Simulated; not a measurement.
Input file:

```
crystal:
  lattice:
    - [4.0905837247, 0.0, 0.0]
    - [0.0, 4.0905837247, 0.0]
    - [0.0, 0.0, 4.0905837247]
  atoms:
    - { symbol: Hf, position: [0.5, 0.5, 0.5] }
    - { symbol: Pb, position: [0.0, 0.0, 0.0] }
    - { symbol: O, position: [0.0, 0.5, 0.5] }
    - { symbol: O, position: [0.5, 0.0, 0.5] }
    - { symbol: O, position: [0.5, 0.5, 0.0] }
basis:
  ecutwfc: 500
kpoints:
  mp_grid: { grid: [6, 6, 6] }
hamiltonian:
  xc: r2scan
scf:
  occupations: { method: gaussian, width: 0.02 }
output:
  forces: true
  stress: true
  eigenvalues: true
  write_density: true
  write_potential: true
  elf: true
  volumetric_format: npy
```

Launched as:

```sh
dft run input.yaml --threads 2 --pin off --max-ram 5120MiB --backend cpu --events-out ev --progress --plain --runs-dir out
```

Below, planes, directions and counts refer to the conventional cell (a = 4.09 Å, b = 4.09 Å, c = 4.09 Å, α = 90.00°, β = 90.00°, γ = 90.00°).

Space group Pm-3m; a structure from a database of computed crystals, not necessarily the ambient phase; changed on purpose from its base cell (volume × 0.97); computed pressure about 6 GPa in this cell.

Level of theory: DFT r2SCAN, scalar-relativistic, plane waves, PAW.

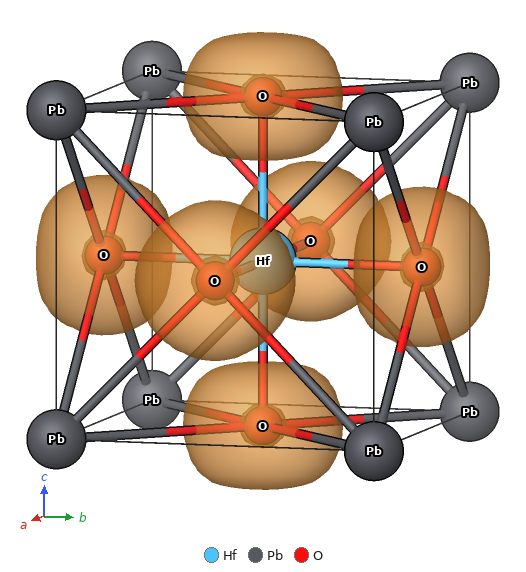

HfPbO$_{3}$. Isosurface of the ELF at 0.6 (orange), seen slightly off an axis. Only the valence region is drawn (cores and ρ < 0.01 e/Å³ removed). Sticks mark near contacts.

Core electrons are frozen (PAW), and the valence fields are smoothed inside the atomic spheres.

Q: Describe the localisation domains.

A: The surface consists of three regions wrapped around O (the valence shell of each), counted in one cell of 5 atoms. Any copies at cell faces, edges or corners count once. Along the contacts the grid gives the following. Hf–O (2.05 Å): the ELF peaks at about 0.85 in the valence shell of O, 0.6 Å from its nucleus, and drops to about 0.15 between the two atoms (no localised pair shows between them). Pb–O (2.89 Å): the ELF is about 0.10 at the midpoint: no shared electron pair shows on this line.

Q: Does the calculation make it a metal, or give it a gap?

A: It is gapped, with a Kohn–Sham gap of 2.9 eV at the computed k-points (the band edges may lie off the mesh, which would make the gap smaller).

Cost: the r2SCAN single point behind this (5 atoms in its input) took 4.9 s of wall time on 2 threads of Arm Neoverse V1. The host was shared, and the program was a development build.
